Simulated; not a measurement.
# AlAs: geometry relaxation

The run: geometry relaxation of AlAs (4 atoms in the cell). Method and program: DFT PBE, scalar-relativistic, plane waves, PAW, no spin polarisation.

The structure derives from a Materials Project entry. It belongs to a series of runs on one base structure; here: structure listed in a database for this formula (P6_3/mmc, No. 194). Figures and captions count atoms from 1; the log counts them from 0 in places.

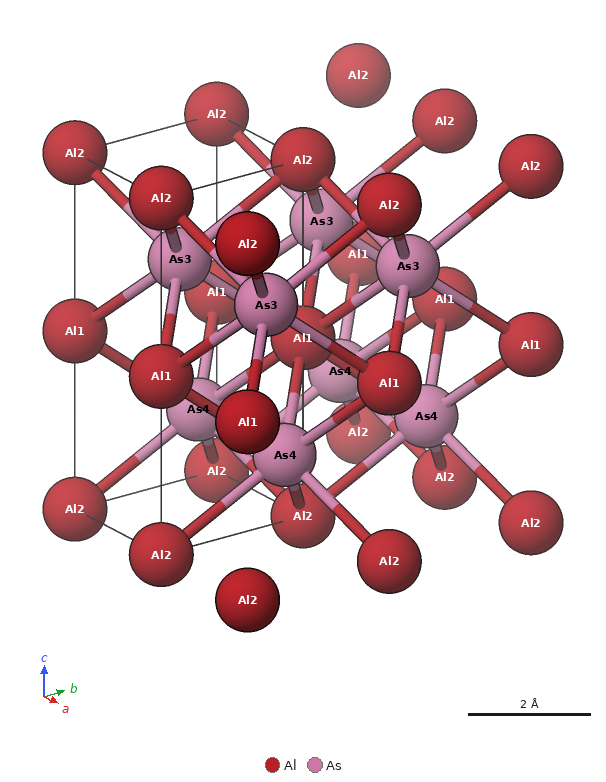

*The structure as given in the input (ball-and-stick view of the cell of the calculation, repeated 2 × 2 × 1, seen slightly off an axis; atoms are numbered from 1 in the order of the input).*

Near neighbours in the crystal (not all of them lie inside the picture): Al has 6 As at 2.65 Å; As has 6 Al at 2.65 Å.

Summary

```tsv
quantity	value
outcome	converged
space group (tolerance 0.01 Å)	P6₃/mmc (194)
electrons treated	36
free energy	−10788.2495 eV
Fermi energy	9.345 eV
gap on the k-point mesh	none (metallic)
pressure	0.00 GPa
final volume	74.24 Å³
largest force (length of the vector) at the end	under 0.001 eV/Å
final cell	a = 3.791 Å, b = 3.791 Å, c = 5.965 Å, α = 90.00°, β = 90.00°, γ = 120.00°
hardware	1 thread of Intel Xeon (Granite Rapids), 176 GiB of memory available, shared host
wall time	19 s
peak memory	0.46 GiB
```

Input file
```yaml
crystal:
  lattice:
    - [3.7849014445, 0.0, 0.0]
    - [-1.8924507223, 3.2778208018, 0.0]
    - [0.0, 0.0, 5.995501]
  atoms:
    - { symbol: Al, position: [0.0, 0.0, 0.5] }
    - { symbol: Al, position: [0.0, 0.0, 0.0] }
    - { symbol: As, position: [0.66666667, 0.33333333, 0.75] }
    - { symbol: As, position: [0.33333333, 0.66666667, 0.25] }
basis:
  ecutwfc: 420
kpoints:
  mp_grid: { grid: [12, 12, 8] }
hamiltonian:
  xc: pbe
scf:
  occupations: { method: gaussian, width: 0.1 }
output:
  forces: true
  stress: true
  eigenvalues: true
relax:
  adjacent_minimum: "off"
  f_tol: 0.01
  max_steps: 80
  cell: { stress_tol: 0.05 }
```

Launched with:
```bash
dft run input.yaml --threads 1 --pin off --max-ram 2560MiB --backend cpu --events-out ev --progress --plain --runs-dir out
```

What the program printed
```
Engine: dft, x86_64-unknown-linux-gnu
Pseudopotentials: kind: paw
Pseudopotential: Al, paw, valence charge 3, recommended cutoff 420 eV (normal), Al.paw
Pseudopotential: As, paw, valence charge 15, recommended cutoff 420 eV (normal), As.paw
Functional definition: PBE
  parameter kappa = 0.804
  parameter beta = 0.06672455060314922
  exchange = pbe_x(kappa = kappa, mu = beta*pi^2/3)
  correlation = pbe_c(beta = beta)
Crystal: 4 atoms, lattice volume = 74.382 Å³
Basis set: ecut = 420 eV, 1461 PW (Γ), exchange–correlation on 54×54×90 points (8 copies of the dense FFT grid, shifted against one another)
Bands: 22, of which v1, the nominal top of the filled ones, is band 18 counted from 1 (17 counted from 0)
Symmetry: 24 space group operations
Space group: P63/mmc (ITA 194), of the structure as read, at distance tolerance 4.2e-5 Å
k-points: 95 of 1152
Non-local potential: Al, projectors of the file, l = 0: 2, l = 1: 2, l = 2: 1
Non-local potential: As, projectors of the file, l = 0: 2, l = 1: 2, l = 2: 3, l = 3: 1
PAW form: soft (Blöchl's): semilocal exchange-correlation on the pseudo side does not see the compensation charge
PAW one-centre angular grid: Al, 110 points (default); XC on 64 Gauss nodes
PAW one-centre angular grid: As, 590 points (default); XC on 64 Gauss nodes
Initial density: superposition of atomic densities (neutral atoms: chi_scale 0, normalization atom), corrected by the library's trained network
Initial wavefunctions: pseudopotential atomic-orbital guess
Functional: x = pbe(κ = 0.804, μ = 0.2195149727645171), c = pbe(β = 0.06672455060314922)
SCF iter   1: F=—  HF=-10788.249089 eV  |F-HF|=—  |Δ(HF+E_count)|=         —  Δρ=2.25e-3  dr2=3.26e-3  ethr=1.77e-3  ⟨swp⟩=5.8  Hψ=9773  notcnv=0
preconditioner: auto → Kerker (q_TF=auto, 2.417 Å⁻¹)  [metal: Δε(μ)=0.006 eV  Ē_g=8.281 eV  σ=0.100 eV  W_gap=0.03  n_scr=22 (ndim 8)  ℏωp=17.2 eV  f_vac=0.000  D(μ)=1.13/eV (n_scr^D=2)]
SCF iter   2: F=—  HF=-10788.248782 eV  |F-HF|=—  |Δ(HF+E_count)|=   3.07e-4  Δρ=1.36e-3  dr2=1.39e-3  ethr=9.05e-6  ⟨swp⟩=2.1  Hψ=4448  notcnv=0
SCF iter   3: F=—  HF=-10788.248974 eV  |F-HF|=—  |Δ(HF+E_count)|=   1.92e-4  Δρ=3.12e-4  dr2=9.66e-5  ethr=3.87e-6  ⟨swp⟩=2.0  Hψ=3798  notcnv=0
SCF iter   4: F=—  HF=-10788.248801 eV  |F-HF|=—  |Δ(HF+E_count)|=   1.74e-4  Δρ=1.84e-4  dr2=3.39e-5  ethr=2.68e-7  ⟨swp⟩=2.0  Hψ=3788  notcnv=0
SCF iter   5: F=—  HF=-10788.248835 eV  |F-HF|=—  |Δ(HF+E_count)|=   3.41e-5  Δρ=8.40e-5  dr2=6.89e-6  ethr=9.43e-8  ⟨swp⟩=2.0  Hψ=3800  notcnv=0
SCF iter   6: F=—  HF=-10788.248829 eV  |F-HF|=—  |Δ(HF+E_count)|=   5.90e-6  Δρ=2.88e-5  dr2=6.54e-7  ethr=1.91e-8  ⟨swp⟩=2.0  Hψ=3791  notcnv=0
SCF iter   7: F=—  HF=-10788.248829 eV  |F-HF|=—  |Δ(HF+E_count)|=   2.26e-7  Δρ=8.36e-6  dr2=4.54e-8  ethr=2.78e-10  ⟨swp⟩=2.3  Hψ=8132  notcnv=0
SCF iter   8: F=-10788.248829 eV  HF=-10788.248829 eV  |F-HF|=3.45e-9  |Δ(HF+E_count)|=   4.64e-8  Δρ=1.56e-6  dr2=1.32e-9  ethr=1.26e-10  ⟨swp⟩=4.0  Hψ=6933  notcnv=0
SCF 1 converged in 8 iterations: F = -10788.248829 eV  dr2 = 1.32e-9
  greatest PAW one-centre occupation: 0.999 electrons in one spin orbital (limit 2), on the As atom at site 3 (counted from 0), in its partial waves of l = 2
relax step   1: F+E_penalty+E_count = -10788.24882891 eV  Δ(F+E_penalty+E_count) = +0.000e0 eV  max|allowed force component| = 1.503e-17 eV/Å  Δτ_max = 0.0000 Å  P = -0.172 GPa  Ω = 74.382 Å³  (8 SCF iters, dr2 threshold 1.00e-7 eV, accepted)
Crystal: 4 atoms, lattice volume = 74.210 Å³
Basis set: ecut = 420 eV, 1459 PW (Γ), exchange–correlation on 54×54×90 points (8 copies of the dense FFT grid, shifted against one another)
Initial density: handed on by an earlier stage of this run
Initial wavefunctions: those handed on with the density
iter 1 solved again at ethr=3.16e-7 eV; its pass at ethr=3.10e-3 eV (dr2=1.14e-4 eV) is discarded
SCF iter   1: F=—  HF=-10788.249480 eV  |F-HF|=—  |Δ(HF+E_count)|=         —  Δρ=3.90e-4  dr2=1.04e-4  ethr=3.16e-7  ⟨swp⟩=2.2  Hψ=11166  notcnv=0
preconditioner: auto → Kerker (q_TF=auto, 2.418 Å⁻¹)  [metal: Δε(μ)=0.013 eV  Ē_g=8.295 eV  σ=0.100 eV  W_gap=0.07  n_scr=22 (ndim 8)  ℏωp=17.2 eV  f_vac=0.000  D(μ)=0.97/eV (n_scr^D=2)]
SCF iter   2: F=—  HF=-10788.249495 eV  |F-HF|=—  |Δ(HF+E_count)|=   1.51e-5  Δρ=2.48e-4  dr2=4.52e-5  ethr=2.90e-7  ⟨swp⟩=1.0  Hψ=2090  notcnv=0
SCF iter   3: F=—  HF=-10788.249491 eV  |F-HF|=—  |Δ(HF+E_count)|=   3.83e-6  Δρ=3.58e-5  dr2=1.61e-6  ethr=1.26e-7  ⟨swp⟩=2.1  Hψ=2557  notcnv=0
SCF iter   4: F=-10788.249491 eV  HF=-10788.249492 eV  |F-HF|=1.73e-7  |Δ(HF+E_count)|=   5.02e-7  Δρ=1.49e-5  dr2=2.39e-7  ethr=1.11e-9  ⟨swp⟩=5.1  Hψ=9175  notcnv=0
SCF 2 converged in 4 iterations: F = -10788.249491 eV  dr2 = 2.39e-7
relax step   2: F+E_penalty+E_count = -10788.24949149 eV  Δ(F+E_penalty+E_count) = -6.626e-4 eV  max|allowed force component| = 1.966e-17 eV/Å  Δτ_max = 0.0000 Å  P = +0.036 GPa  Ω = 74.210 Å³  energy of the carried Pulay correction = +3.855e-5 eV  (4 SCF iters, dr2 threshold 4.00e-7 eV, accepted)
Crystal: 4 atoms, lattice volume = 74.240 Å³
iter 1 solved again at ethr=7.96e-9 eV; its pass at ethr=3.10e-3 eV (dr2=2.87e-6 eV) is discarded
SCF iter   1: F=—  HF=-10788.249482 eV  |F-HF|=—  |Δ(HF+E_count)|=         —  Δρ=6.58e-5  dr2=2.62e-6  ethr=7.96e-9  ⟨swp⟩=2.2  Hψ=11009  notcnv=0
preconditioner: auto → Kerker (q_TF=auto, 2.418 Å⁻¹)  [metal: Δε(μ)=0.011 eV  Ē_g=8.293 eV  σ=0.100 eV  W_gap=0.06  n_scr=22 (ndim 8)  ℏωp=17.2 eV  f_vac=0.000  D(μ)=1.00/eV (n_scr^D=2)]
SCF iter   2: F=—  HF=-10788.249506 eV  |F-HF|=—  |Δ(HF+E_count)|=   2.37e-5  Δρ=4.05e-5  dr2=9.83e-7  ethr=7.28e-9  ⟨swp⟩=2.0  Hψ=3792  notcnv=0
SCF iter   3: F=—  HF=-10788.249506 eV  |F-HF|=—  |Δ(HF+E_count)|=   2.20e-8  Δρ=9.75e-6  dr2=7.51e-8  ethr=2.73e-9  ⟨swp⟩=2.5  Hψ=3855  notcnv=0
SCF iter   4: F=-10788.249506 eV  HF=-10788.249506 eV  |F-HF|=4.78e-10  |Δ(HF+E_count)|=   3.48e-8  Δρ=2.75e-6  dr2=8.38e-9  ethr=7.38e-11  ⟨swp⟩=4.0  Hψ=7466  notcnv=0
SCF 3 converged in 4 iterations: F = -10788.249506 eV  dr2 = 8.38e-9
relax step   3: F+E_penalty+E_count = -10788.24950602 eV  Δ(F+E_penalty+E_count) = -1.453e-5 eV  max|allowed force component| = 1.099e-17 eV/Å  Δτ_max = 0.0000 Å  P = -0.001 GPa  Ω = 74.240 Å³  energy of the carried Pulay correction = +3.170e-5 eV  (4 SCF iters, dr2 threshold 2.66e-8 eV, accepted)
Basis set: ecut = 420 eV, 1459 PW (Γ), exchange–correlation on 54×54×80 points (8 copies of the dense FFT grid, shifted against one another)
Initial wavefunctions: pseudopotential atomic-orbital guess (no wavefunctions were taken with the density)
iter 1 solved again at ethr=4.83e-8 eV; its pass at ethr=3.10e-3 eV (dr2=1.74e-5 eV) is discarded
SCF iter   1: F=—  HF=-10788.249425 eV  |F-HF|=—  |Δ(HF+E_count)|=         —  Δρ=4.58e-6  dr2=1.05e-8  ethr=4.83e-8  ⟨swp⟩=2.8  Hψ=14708  notcnv=0
preconditioner: auto → Kerker (q_TF=auto, 2.418 Å⁻¹)  [metal: Δε(μ)=0.012 eV  Ē_g=8.293 eV  σ=0.100 eV  W_gap=0.07  n_scr=22 (ndim 8)  ℏωp=17.2 eV  f_vac=0.000  D(μ)=1.00/eV (n_scr^D=2)]
SCF iter   2: F=—  HF=-10788.249474 eV  |F-HF|=—  |Δ(HF+E_count)|=   4.97e-5  Δρ=2.64e-6  dr2=5.74e-9  ethr=2.92e-11  ⟨swp⟩=2.6  Hψ=3962  notcnv=0
SCF iter   3: F=—  HF=-10788.249474 eV  |F-HF|=—  |Δ(HF+E_count)|=   2.56e-9  Δρ=1.42e-6  dr2=2.37e-9  ethr=1.59e-11  ⟨swp⟩=1.0  Hψ=2090  notcnv=0
SCF iter   4: F=—  HF=-10788.249474 eV  |F-HF|=—  |Δ(HF+E_count)|=  7.37e-10  Δρ=4.14e-7  dr2=1.99e-10  ethr=6.59e-12  ⟨swp⟩=2.2  Hψ=3525  notcnv=0
SCF iter   5: F=-10788.249474 eV  HF=-10788.249474 eV  |F-HF|=4.91e-11  |Δ(HF+E_count)|=  1.07e-10  Δρ=2.45e-7  dr2=2.48e-11  ethr=1.00e-12  ⟨swp⟩=2.6  Hψ=8111  notcnv=0
SCF 4 converged in 5 iterations: F = -10788.249474 eV  dr2 = 2.48e-11
relax step   4: F+E_penalty+E_count = -10788.24947450 eV  Δ(F+E_penalty+E_count) = +3.152e-5 eV  max|allowed force component| = 9.830e-18 eV/Å  Δτ_max = 0.0000 Å  P = -0.001 GPa  Ω = 74.240 Å³  stress off target by 9.71e-3 GPa  SCF on the basis re-selected at this cell (its energy is not comparable with the rows above)  (5 SCF iters)
```

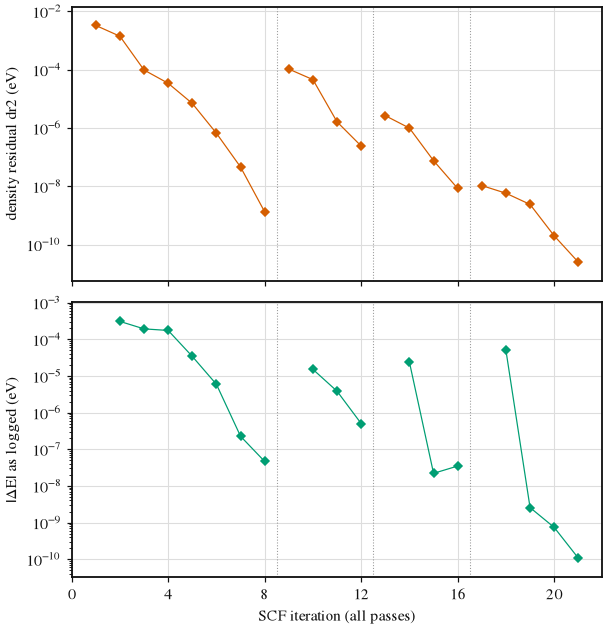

*Convergence of the self-consistent field: density residual dr2 and size of the energy change against the SCF iteration. The dotted lines part the SCF passes of the relaxation: geometry steps, rejected trials and re-solves on a re-selected basis.*

The passes take 8, 4, 4 and 5 iterations.

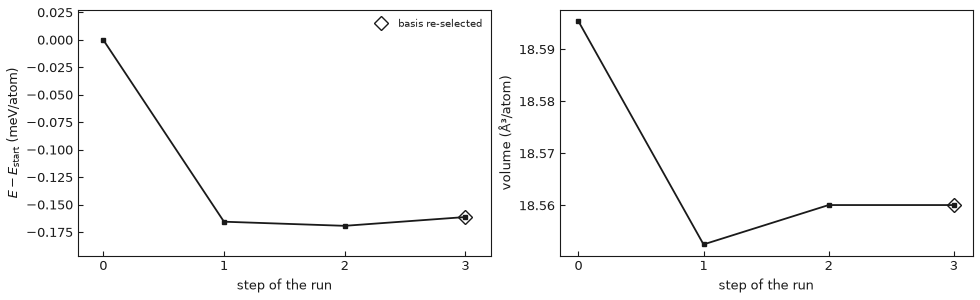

*Progress of the relaxation, step by step (the first geometry is step 0 here and step 1 in the log).*

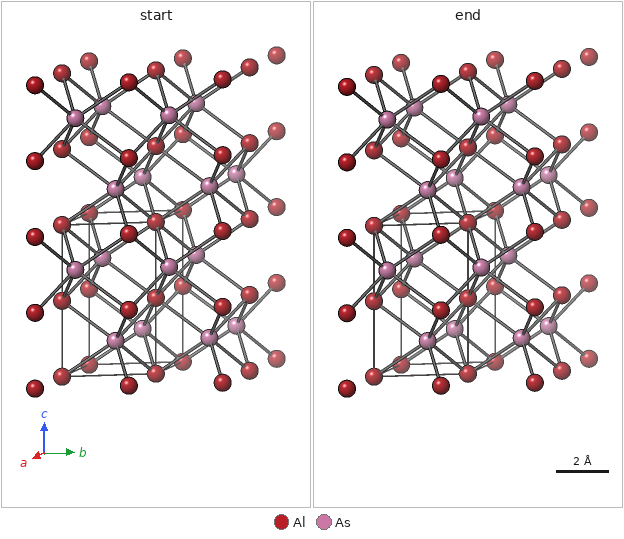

*Before (left) and after (right) the relaxation, at one scale (ball-and-stick view of the cell of the calculation, repeated 2 × 2 × 2, seen slightly off an axis).*

The energy falls by 0.2 meV per atom in 2 geometry steps. All forces vanish by symmetry, so only the cell relaxes. The pressure goes from −0.17 to 0.00 GPa. The atoms keep their places relative to the cell (all moves are under 0.005 Å). Cell: a = b 3.785 → 3.791 Å (+0.2 %), c 5.996 → 5.965 Å (−0.5 %). Volume −0.2 %. The space group stays P6_3/mmc (No. 194). A last SCF at the same geometry on a re-selected plane-wave basis shifts the energy by +0.0 meV per atom. (Atoms are counted from 1 in the order of the input.)

```
basis re-selected at this cell: Δ(F+E_penalty+E_count) = +3.152e-5 eV, ΔP = -0.000 GPa vs the last step (what re-selecting the basis moved, of the pressure what is left beyond the Pulay correction that the steps carried, after the strain that the cell walked since its last selection, with what the two solves' SCF thresholds leave and, on support functions, any second-order correction that the steps lacked; it is no measure of the basis error at this ecutwfc). The dense FFT grid was sized anew with the basis: this SCF ran on 27×27×40 points, the steps before it on 27×27×45, so part of this shift can come from that change (see relax.cell in the input reference). This SCF's stress stands 9.71e-3 GPa from its target on what of the cell is left free (relax.cell.stress_tol is 5.00e-2 GPa) and its largest allowed force component is 9.83e-18 eV/Å (relax.f_tol is 1.00e-2 eV/Å): within both
SCF converged after 5 iterations
Free energy (F): -10788.249474 eV
Harris-Foulkes:  -10788.249474 eV  (|F-HF|=4.91e-11)
Internal energy: -10788.244490 eV  (E = F + TS)
E sigma→0 (E₀):  -10788.246982 eV
Entropy (-TS):   -0.004984 eV (-1.246 meV/atom)
Fermi energy:    9.344841 eV
--- Per-component energies (eV) ---
  E_band       = -448.439439
  E_kinetic    = 254.033527
  E_local      = -3768.204836  (includes V_loc(G=0)·N_el)
  E_nonlocal   = -1321.674613
  E_hartree    = 2074.446792
  E_xc         = -238.999946
  E_vxc        = -218.112438  (∫ρ·V_xc dr)
  E_paw        = -4604.912603  (= ΣΔE_a)
  E_vpaw       = 456.625283  (= ΣTr[D̂ρ^β])
  E_aug_tail   = 0.000012  (compensation charges beyond the density's cutoff)
  E_ewald      = -3182.932823
  E_smearing   = -0.004984  (= −TS)
  E_closure    = 0.000000  (closes the sum)
  Σ components = -10788.249474   (vs F -10788.249474, Δ=0.00e0)
--- Forces (eV/Å), atoms counted from 1 ---
  atom   1  Al    -0.00000000    -0.00000000     0.00000000
  atom   2  Al     0.00000000    -0.00000000     0.00000000
  atom   3  As    -0.00000000    -0.00000000     0.00000000
  atom   4  As     0.00000000     0.00000000    -0.00000000
  max |Σ_I F_I| component: 6.94e-18 eV/Å
--- Stress (GPa, compression-positive) ---
        0.003000       0.000000       0.000000
        0.000000       0.003000      -0.000000
        0.000000      -0.000000      -0.009713
  P = ⅓ Tr σ = -0.0012 GPa (-0.012 kbar)
--- Band table (eV; the first three rows and the last of 95) ---
  k-point 0: bands = ["-25.7036", "-25.7036", "-25.7007", "-25.7007", "-25.6990", "-25.6983", "-25.6912", "-25.6912", "-25.6910", "-25.6910", "-3.8603", "-1.4957", "2.3062", "8.8066", "8.8066", "8.9513", "8.9513", "10.0453", "10.3028", "11.4466", "14.3632", "14.3632"]
  k-point 1: bands = ["-25.7035", "-25.7035", "-25.7008", "-25.7008", "-25.6989", "-25.6983", "-25.6912", "-25.6912", "-25.6910", "-25.6910", "-3.8047", "-1.6730", "2.5913", "8.8242", "8.8242", "8.9590", "8.9590", "9.2303", "10.7201", "11.4441", "14.1335", "14.1335"]
  k-point 2: bands = ["-25.7032", "-25.7032", "-25.7012", "-25.7012", "-25.6989", "-25.6984", "-25.6911", "-25.6911", "-25.6910", "-25.6910", "-3.6394", "-2.0860", "3.3256", "8.0342", "8.8702", "8.8702", "8.9753", "8.9753", "10.9887", "11.4288", "13.7297", "13.7297"]
  k-point 94: bands = ["-25.7034", "-25.7034", "-25.7030", "-25.7030", "-25.6965", "-25.6965", "-25.6897", "-25.6897", "-25.6892", "-25.6892", "-1.0393", "-1.0393", "3.0472", "3.0472", "4.3030", "4.3030", "9.0246", "9.0246", "11.4828", "11.4828", "12.2246", "12.2246"]
--- Relaxed structure (3 steps of the walk, 3 accepted, 1 SCFs on fresh bases) ---
  F+E_penalty+E_count = -10788.24947450 eV   max|allowed force component| = 9.830e-18 eV/Å   (the final SCF, on the basis selected at the relaxed cell)
  cell:  # Å, volume = 74.2403 Å³
    - [3.790974814836106, 2.891383395157508e-11, 2.4441840988146513e-19]
    - [-1.8954874074430934, 3.283080494740619, -1.222092049423474e-19]
    - [3.871727817332382e-19, -7.321717086912108e-34, 5.964956378695599]
  atoms:
    - { symbol: Al, position: [-7.222237291452134e-35, -6.12045974053269e-35, 0.49999999999999994] }
    - { symbol: Al, position: [-6.223327184147073e-35, -5.814436753496134e-35, 6.169440870058186e-37] }
    - { symbol: As, position: [0.6666666666666665, 0.33333333333333326, 0.7499999999999999] }
    - { symbol: As, position: [0.3333333333333332, 0.6666666666666665, 0.24999999999999997] }
```

Trajectory as extended XYZ (Å, eV, eV/Å), 4 frames, from step=1 to step=4
```
4
Lattice="3.7849 0.0000 0.0000 -1.8925 3.2778 0.0000 0.0000 0.0000 5.9955" Properties=species:S:1:pos:R:3:forces:R:3 step=1 energy=-10788.24883 pressure_GPa=-0.17
Al    0.0000    0.0000    2.9977    0.0000   0.0000   0.0000
Al    0.0000    0.0000    0.0000    0.0000   0.0000   0.0000
As    1.8925    1.0926    4.4966    0.0000   0.0000   0.0000
As    0.0000    2.1852    1.4989    0.0000   0.0000   0.0000
4
Lattice="3.7921 0.0000 0.0000 -1.8960 3.2841 0.0000 0.0000 0.0000 5.9590" Properties=species:S:1:pos:R:3:forces:R:3 step=2 energy=-10788.24949 pressure_GPa=0.04
Al    0.0000    0.0000    2.9795    0.0000   0.0000   0.0000
Al    0.0000    0.0000    0.0000    0.0000   0.0000   0.0000
As    1.8960    1.0947    4.4692    0.0000   0.0000   0.0000
As    0.0000    2.1894    1.4897    0.0000   0.0000   0.0000
4
Lattice="3.7910 0.0000 0.0000 -1.8955 3.2831 0.0000 0.0000 0.0000 5.9650" Properties=species:S:1:pos:R:3:forces:R:3 step=3 energy=-10788.24951 pressure_GPa=-0.00
Al    0.0000    0.0000    2.9825    0.0000   0.0000   0.0000
Al    0.0000    0.0000    0.0000    0.0000   0.0000   0.0000
As    1.8955    1.0944    4.4737    0.0000   0.0000   0.0000
As    0.0000    2.1887    1.4912    0.0000   0.0000   0.0000
4
Lattice="3.7910 0.0000 0.0000 -1.8955 3.2831 0.0000 0.0000 0.0000 5.9650" Properties=species:S:1:pos:R:3:forces:R:3 step=4 energy=-10788.24947 pressure_GPa=-0.00
Al    0.0000    0.0000    2.9825    0.0000   0.0000   0.0000
Al    0.0000    0.0000    0.0000    0.0000   0.0000   0.0000
As    1.8955    1.0944    4.4737    0.0000   0.0000   0.0000
As    0.0000    2.1887    1.4912    0.0000   0.0000   0.0000
```
